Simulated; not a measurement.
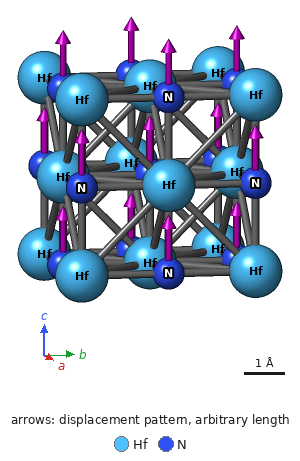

One vibrational mode of crystalline HfN relaxed at 6 GPa at the zone centre. The purple arrows are the displacements of the atoms (eigenvector over the root of the mass), of arbitrary overall length and sign. The picture is a ball-and-stick view of the conventional cell (4 times the calculation's cell), seen slightly off an axis. Lengths and directions refer to the drawn axes.

Theory: DFT PBEsol, scalar-relativistic, plane waves, PAW.

Input file:
```yaml
crystal:
  lattice:
    - [0.0, 2.2360003746, 2.2360003746]
    - [2.2360003746, 0.0, 2.2360003746]
    - [2.2360003746, 2.2360003746, 0.0]
  atoms:
    - { symbol: Hf, position: [0.0, 0.0, 0.0] }
    - { symbol: "N", position: [0.5, 0.5, 0.5] }
basis:
  ecutwfc: 420
kpoints:
  mp_grid: { grid: [16, 16, 16] }
hamiltonian:
  xc: pbesol
scf:
  occupations: { method: fermi_dirac, width: 0.15 }
output:
  eigenvalues: true
phonons:
  method: dfpt
  eigenvectors: true
```

Command:
```bash
dft run input.yaml --threads 1 --pin off --max-ram 3072MiB --backend cpu --events-out ev --progress --plain --runs-dir out
```

The frequencies depend somewhat on the k-mesh and the smearing.

Describe the mode and give its frequency.

This is the T₁u mode (triply degenerate; one member of the set is drawn) at 15.6 THz, the only optical level, infrared-active by symmetry. The N sublattice moves against the Hf sublattice, along c; it stretches short Hf–N bonds (2.24 Å); the kinetic energy is shared as N 93 %, Hf 7 %. In this calculation the crystal has no gap, so free carriers would screen its infrared response.

Run time: the PBEsol phonon run behind this needed 17 s on one thread of AMD EPYC 9R45 (Zen 5), with a peak memory of 0.82 GiB. The host was shared, so the time is rough. The program was a development build.
